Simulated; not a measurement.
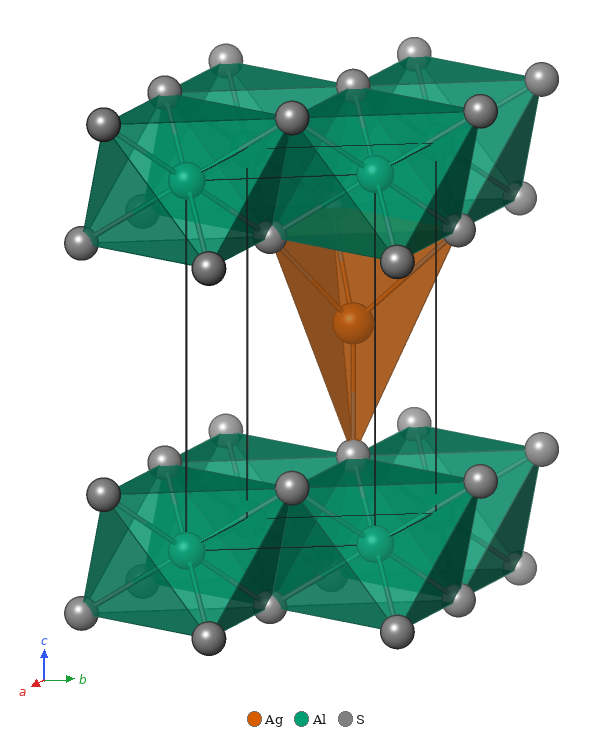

The figure gives a polyhedral picture of the atoms, viewed slightly off an axis. The wireframe shows the conventional unit cell. Some atoms of the next cells are drawn as well. Cell: a = 3.52 Å, b = 3.52 Å, c = 6.88 Å, α = 90.00°, β = 90.00°, γ = 120.00°.

About the cell: it is a structure as deposited in the Crystallography Open Database, scaled to 101.6 % of the listed volume, and it is unrelaxed. A calculation with the program used it as input.

**Give a description of the structure.**

The stoichiometry is AlAgS$_{2}$. It belongs to space group P3m1 (No. 156) and has a primitive hexagonal lattice. Content of the cell: 1 Al, 1 Ag, 2 S (Z = 1). Each Ag atom is coordinated by four S at about 2.5 to 2.7 Å. Each Al has six S in an octahedral arrangement at about 2.4 Å. S takes two kinds of site: 1b with three Al and one Ag (about 2.4 Å to Al, 2.5 Å to Ag); 1c with three Ag and three Al in a distorted octahedral arrangement (about 2.7 Å to Ag, 2.4 Å to Al). The bonds build a three-dimensional framework.

The numbers come from DFT, PAW plane waves, PBE, using a cutoff energy of 420 eV, the zone sampled with 8×8×4 points, Gaussian smearing of 0.02 eV, no spin polarisation.

**What is the electronic character?**

A semiconductor at this level, with a gap of 1.73 eV on the k-mesh.

**Predict the Bader charges.**

Al +2.29 e; Ag +0.39 e; S -1.34 e.

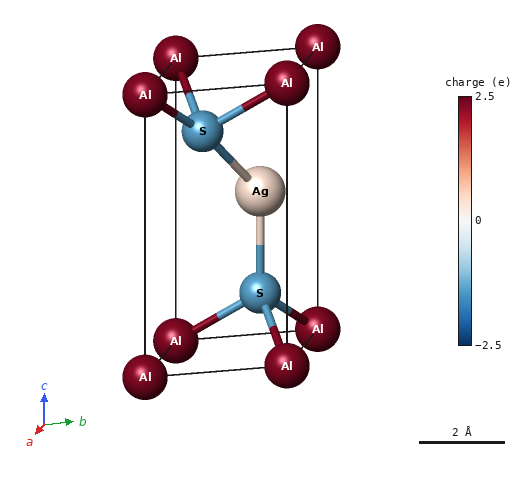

The atoms coloured by those charges. The run's cell of 4 atoms is drawn.

**Does the calculation find this structure at rest?**

No. The largest force is 0.96 eV/Å. The pressure is 2.0 GPa, so the cell would expand.

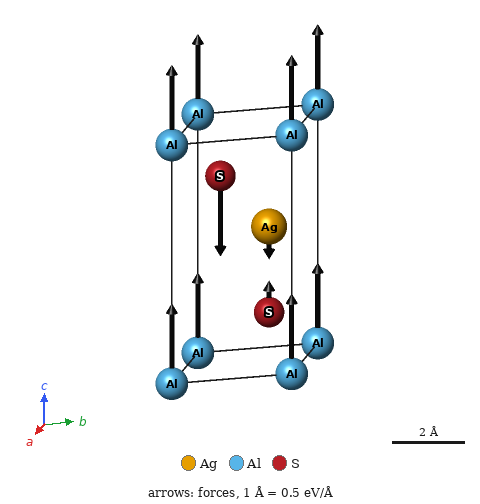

The forces as arrows. The run's cell of 4 atoms is drawn.

The run behind this (4 atoms in its input) took 30 s on one thread (processor not recorded). The program was a development build.
